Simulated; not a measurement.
**Single-point calculation of NaVS2 (part 1 of 2)**

The run: single-point calculation of NaVS2 (4 atoms in the cell). Method and program: DFT, LDA+U, all-electron LAPW, scalar-relativistic, Ueff = 6 eV on V d, spin-polarised.

The structure derives from a Materials Project entry. It belongs to a series of runs on one base structure; here: U = 6 eV on V d, LAPW. Figures and captions count atoms from 1; the log counts them from 0 in places.

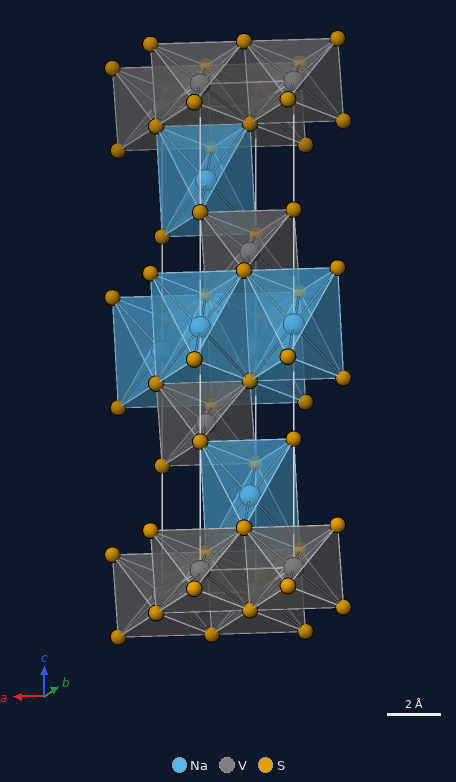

Fig. 1: The structure as given in the input (polyhedral view of the cell 3 times as large as that of the calculation, set on its symmetry axes, seen at an oblique angle; polyhedra are completed across the faces of the cell). An atom can appear more than once, as a periodic image.

### Input
```yaml
crystal:
  lattice:
    - [1.7993010104, 1.0388269227, 6.4610546979]
    - [-1.7993010104, 1.0388269227, 6.4610546979]
    - [0.0, -2.0776538454, 6.4610546979]
  atoms:
    - { symbol: Na, position: [0.5, 0.5, 0.5] }
    - { symbol: V, position: [0.0, 0.0, 0.0], spin: 2.0 }
    - { symbol: S, position: [0.26437887, 0.26437887, 0.26437887] }
    - { symbol: S, position: [0.73562113, 0.73562113, 0.73562113] }
magnetization:
  spin_polarized: true
kpoints:
  mp_grid: { grid: [11, 11, 11] }
scf:
  occupations: { method: fermi_dirac, width: 0.03 }
hamiltonian:
  xc: lda
  pseudopotentials: { kind: all_electron, lapw: { basis_error: 0.001 } }
  hubbard: { sites: [{ species: V, l: d, u_eff: 6 }] }
output:
  forces: true
  stress: true
  eigenvalues: true
  hubbard: { sites: [{ species: V, l: d }] }
  populations: true
  dos: { projected: true, de: 0.1, e_range: [-10, 8] }
```

Run on 2 threads of Arm Neoverse V1, 24 GiB of memory available, shared host.

Launch command:
```bash
dft run input.yaml --threads 2 --pin off --max-ram 6144MiB --backend cpu --events-out ev --progress --plain --runs-dir out
```

### The program's output
```
Na: projections on atomic orbitals take those of the free atom 1s2 2s2 2p6 3s1, of charge +0.00 (hamiltonian.pseudopotentials.projection_atoms)
V: projections on atomic orbitals take those of the free atom 1s2 2s2 2p6 3s2 3p6 3d3 4s2, of charge +0.00 (hamiltonian.pseudopotentials.projection_atoms)
S: projections on atomic orbitals take those of the free atom 1s2 2s2 2p6 3s2 3p4, of charge +0.00 (hamiltonian.pseudopotentials.projection_atoms)
LAPW: plane waves up to 7.917 Å⁻¹, error target 1.0e-3 eV per atom; small_component_spin mean_spin; Na in spheres of 1.355 Å, 9 of its electrons in bands, Dirac shells []; S in spheres of 1.115 Å, 14 of its electrons in bands, Dirac shells []; V in spheres of 1.355 Å, 13 of its electrons in bands, Dirac shells [] (how accurate: hamiltonian.pseudopotentials.lapw.basis_error, Limitations)
Engine: dft, aarch64-unknown-linux-gnu
Pseudopotentials: kind: all_electron
Pseudopotential: Na, LAPW, valence charge 9, lapw/all_electron/scalar/gaussian/Na, Koelling and Harmon's equation, gaussian nucleus
Pseudopotential: V, LAPW, valence charge 13, lapw/all_electron/scalar/gaussian/V, Koelling and Harmon's equation, gaussian nucleus
Pseudopotential: S, LAPW, valence charge 14, lapw/all_electron/scalar/gaussian/S, Koelling and Harmon's equation, gaussian nucleus
Functional definition: SPW92
  exchange = slater_x
  correlation = pw_c
Crystal: 4 atoms, lattice volume = 72.461 Å³
Basis set: ecut = 238.78365233952275 eV, 611 PW (Γ), FFT grids on a1−a3, a2−a3, a3, exchange–correlation at level 2
Bands: 32, of which v1, the nominal top of the filled ones, is band 25 counted from 1 (24 counted from 0)
Symmetry: 12 space group operations
Space group: R-3m (ITA 166), of the structure as read, at distance tolerance 4.2e-5 Å
Magnetic group: BNS 166.97 (UNI 1327), of the structure as read, at distance tolerance 4.2e-5 Å
k-points: 146 of 1331
Non-local potential: Na, projectors of the file, none
Non-local potential: V, projectors of the file, none
Non-local potential: S, projectors of the file, none
Initial density: superposition of atomic densities (chi_scale 0.1, normalization cell, long waves kept (reshape's long-wave potential 0.23 eV rms))
Starting moments: Σ|m| = 2 μB on 1 of 4 sites
Initial wavefunctions: plane waves of lowest kinetic energy (no species holds an atomic orbital)
Functional: x = slater, c = lda
iter 1 solved again at ethr=3.46e-3 eV; its pass at ethr=1.00e-1 eV (dr2=1.73e0 eV) is discarded
SCF iter   1: F=—  HF=-51840.169897 eV  |F-HF|=—  |Δ(HF+E_count)|=         —  Δρ=2.50e-2 (↑1.40e-2 ↓2.50e-2)  dr2=1.73e0  dr2_m=3.23e-2  M=2.000 μB ∫|m|=2.529 μB  β_m=1.00  ethr=3.46e-3  ⟨swp⟩=2.0  Hψ=65462  notcnv=0
preconditioner: auto → Kerker (q_TF=auto, 2.565 Å⁻¹)  [metal: Δε(μ)=0.017 eV  Ē_g=9.549 eV  σ=0.030 eV  W_gap=0.14  n_scr=22 (ndim 8)  ℏωp=18.5 eV  f_vac=0.000  D(μ)=5.13/eV (n_scr^D=48)]
spin=Collinear: Kerker preconditioning applied to the charge; magnetization (m = ρ↑ − ρ↓) channel mixes plain (no charge-response kernel on spin).
SCF iter   2: F=—  HF=-51840.137842 eV  |F-HF|=—  |Δ(HF+E_count)|=   3.21e-2  Δρ=1.27e-2 (↑1.19e-2 ↓1.27e-2)  dr2=8.51e-1  dr2_m=3.94e-2  M=2.000 μB ∫|m|=3.154 μB  β_m=1.00  ethr=3.46e-3  ⟨swp⟩=2.4  Hψ=27612  notcnv=0
SCF iter   3: F=—  HF=-51840.340715 eV  |F-HF|=—  |Δ(HF+E_count)|=   2.03e-1  Δρ=8.58e-3 (↑8.07e-3 ↓8.58e-3)  dr2=6.01e-1  dr2_m=5.16e-4  M=2.000 μB ∫|m|=3.206 μB  β_m=1.00  ethr=1.70e-3  ⟨swp⟩=2.0  Hψ=27335  notcnv=0
SCF iter   4: F=—  HF=-51840.480836 eV  |F-HF|=—  |Δ(HF+E_count)|=   1.40e-1  Δρ=1.14e-2 (↑1.14e-2 ↓3.25e-3)  dr2=2.53e-1  dr2_m=1.53e-2  M=2.000 μB ∫|m|=2.833 μB  β_m=0.30  ethr=1.20e-3  ⟨swp⟩=3.0  Hψ=28007  notcnv=0
SCF iter   5: F=—  HF=-51840.627108 eV  |F-HF|=—  |Δ(HF+E_count)|=   1.46e-1  Δρ=6.99e-3 (↑6.99e-3 ↓3.14e-3)  dr2=2.70e-1  dr2_m=3.32e-3  M=2.032 μB ∫|m|=3.247 μB  β_m=1.00  ethr=5.05e-4  ⟨swp⟩=3.0  Hψ=29137  notcnv=0
SCF iter   6: F=—  HF=-51840.706704 eV  |F-HF|=—  |Δ(HF+E_count)|=   7.96e-2  Δρ=8.13e-3 (↑8.13e-3 ↓2.43e-3)  dr2=5.52e-2  dr2_m=1.68e-2  M=2.000 μB ∫|m|=2.845 μB  β_m=0.30  ethr=5.05e-4  ⟨swp⟩=2.8  Hψ=27529  notcnv=0
SCF iter   7: F=—  HF=-51840.873360 eV  |F-HF|=—  |Δ(HF+E_count)|=   1.67e-1  Δρ=6.32e-3 (↑6.32e-3 ↓2.50e-3)  dr2=2.48e-2  dr2_m=1.22e-2  M=2.000 μB ∫|m|=2.776 μB  β_m=0.30  ethr=1.10e-4  ⟨swp⟩=2.0  Hψ=27460  notcnv=0
iter 8 solved again at ethr=2.99e-6 eV; its pass at ethr=4.95e-5 eV (dr2=1.49e-3 eV) is discarded
SCF iter   8: F=—  HF=-51840.997301 eV  |F-HF|=—  |Δ(HF+E_count)|=   1.24e-1  Δρ=3.25e-3 (↑3.25e-3 ↓3.08e-3)  dr2=1.49e-3  dr2_m=6.44e-3  M=2.000 μB ∫|m|=2.760 μB  β_m=0.30  ethr=2.99e-6  ⟨swp⟩=2.0  Hψ=46329  notcnv=0
SCF iter   9: F=—  HF=-51841.086663 eV  |F-HF|=—  |Δ(HF+E_count)|=         —  Δρ=3.41e-3 (↑3.41e-3 ↓2.31e-3)  dr2=2.22e-3  dr2_m=5.34e-3  M=2.000 μB ∫|m|=2.702 μB  β_m=0.30  ethr=2.98e-6  ⟨swp⟩=2.5  Hψ=26157  notcnv=0
the basis was enlarged: its passes take 914.5 KiB over the memory plan, 2 of 2 planned eigensolver slots
SCF iter  10: F=—  HF=-51841.142927 eV  |F-HF|=—  |Δ(HF+E_count)|=   5.63e-2  Δρ=3.05e-3 (↑3.05e-3 ↓1.81e-3)  dr2=2.62e-3  dr2_m=3.89e-3  M=2.000 μB ∫|m|=2.663 μB  β_m=0.30  ethr=2.98e-6  ⟨swp⟩=2.4  Hψ=25822  notcnv=0
SCF iter  11: F=—  HF=-51841.176442 eV  |F-HF|=—  |Δ(HF+E_count)|=   3.35e-2  Δρ=2.02e-3 (↑2.02e-3 ↓1.76e-3)  dr2=2.02e-4  dr2_m=2.36e-3  M=2.000 μB ∫|m|=2.644 μB  β_m=0.30  ethr=2.98e-6  ⟨swp⟩=2.8  Hψ=26436  notcnv=0
Mixer restart at iter 11: flushing history
spin-set hold released at iteration 11 (site moments contracting): the magnetisation degrees of freedom join the quasi-Newton model from the next iteration; the mixer history was flushed
SCF iter  12: F=—  HF=-51841.197235 eV  |F-HF|=—  |Δ(HF+E_count)|=   2.08e-2  Δρ=1.66e-3 (↑1.66e-3 ↓1.44e-3)  dr2=1.76e-4  dr2_m=1.58e-3  M=2.000 μB ∫|m|=2.624 μB  β_m=0.60  ethr=4.04e-7  ⟨swp⟩=3.0  Hψ=26965  notcnv=0
SCF iter  13: F=—  HF=-51841.227598 eV  |F-HF|=—  |Δ(HF+E_count)|=   3.04e-2  Δρ=5.06e-4 (↑5.06e-4 ↓2.13e-4)  dr2=2.61e-4  dr2_m=7.41e-5  M=2.000 μB ∫|m|=2.547 μB  β_m=0.71  ethr=3.51e-7  ⟨swp⟩=3.0  Hψ=29637  notcnv=0
SCF iter  14: F=—  HF=-51841.227801 eV  |F-HF|=—  |Δ(HF+E_count)|=   2.04e-4  Δρ=2.23e-4 (↑9.60e-5 ↓2.23e-4)  dr2=1.03e-4  dr2_m=5.28e-6  M=2.000 μB ∫|m|=2.539 μB  β_m=0.73  ethr=3.51e-7  ⟨swp⟩=3.0  Hψ=26720  notcnv=0
SCF iter  15: F=—  HF=-51841.227917 eV  |F-HF|=—  |Δ(HF+E_count)|=   1.16e-4  Δρ=2.08e-4 (↑2.08e-4 ↓5.33e-5)  dr2=7.49e-5  dr2_m=9.07e-6  M=2.000 μB ∫|m|=2.530 μB  β_m=0.84  ethr=2.06e-7  ⟨swp⟩=2.5  Hψ=26200  notcnv=0
SCF iter  16: F=—  HF=-51841.227969 eV  |F-HF|=—  |Δ(HF+E_count)|=   5.20e-5  Δρ=1.63e-4 (↑1.63e-4 ↓2.29e-5)  dr2=5.43e-5  dr2_m=4.58e-6  M=2.000 μB ∫|m|=2.526 μB  β_m=0.83  ethr=1.50e-7  ⟨swp⟩=2.0  Hψ=25404  notcnv=0
SCF iter  17: F=—  HF=-51841.227972 eV  |F-HF|=—  |Δ(HF+E_count)|=   2.39e-6  Δρ=4.87e-5 (↑4.87e-5 ↓7.04e-6)  dr2=6.18e-6  dr2_m=3.79e-7  M=2.000 μB ∫|m|=2.522 μB  β_m=0.74  ethr=1.09e-7  ⟨swp⟩=2.1  Hψ=25424  notcnv=0
SCF iter  18: F=—  HF=-51841.227972 eV  |F-HF|=—  |Δ(HF+E_count)|=   3.75e-7  Δρ=6.77e-6 (↑6.77e-6 ↓4.57e-6)  dr2=3.76e-7  dr2_m=3.81e-9  M=2.000 μB ∫|m|=2.520 μB  β_m=0.78  ethr=1.24e-8  ⟨swp⟩=2.2  Hψ=25456  notcnv=0
SCF iter  19: F=—  HF=-51841.227972 eV  |F-HF|=—  |Δ(HF+E_count)|=   2.06e-8  Δρ=3.22e-6 (↑3.22e-6 ↓2.80e-6)  dr2=1.48e-7  dr2_m=2.12e-10  M=2.000 μB ∫|m|=2.520 μB  β_m=0.80  ethr=7.51e-10  ⟨swp⟩=2.0  Hψ=25404  notcnv=0
SCF iter  20: F=-51841.227972 eV  HF=-51841.227972 eV  |F-HF|=9.36e-9  |Δ(HF+E_count)|=   2.12e-8  Δρ=1.01e-6 (↑9.00e-7 ↓1.01e-6)  dr2=1.27e-8  dr2_m=3.10e-11  M=2.000 μB ∫|m|=2.520 μB  ethr=2.96e-10  ⟨swp⟩=2.0  Hψ=25404  notcnv=0
SCF 1 converged in 20 iterations: F = -51841.227972 eV  dr2 = 1.27e-8
Symmetry: 4 space group operations
k-points: 366 of 1331
Initial density: read from a saved state, or passed on in memory by an earlier SCF of this step, an earlier step, the calling program or the single point that the run made first
Starting moments: Σ|m| = 2 μB on 1 of 4 sites; this step starts from the density that it was given
Initial wavefunctions: those read from a saved state, or passed on in memory by an earlier step or the calling program
iter 1 solved again at ethr=2.41e-11 eV; its pass at ethr=2.00e-6 eV (dr2=1.20e-8 eV) is discarded
```

Time and hardware: the run behind this (4 atoms in its input) took 4 min of wall time on 2 threads of Arm Neoverse V1. The machine was shared, and the program was a development build.
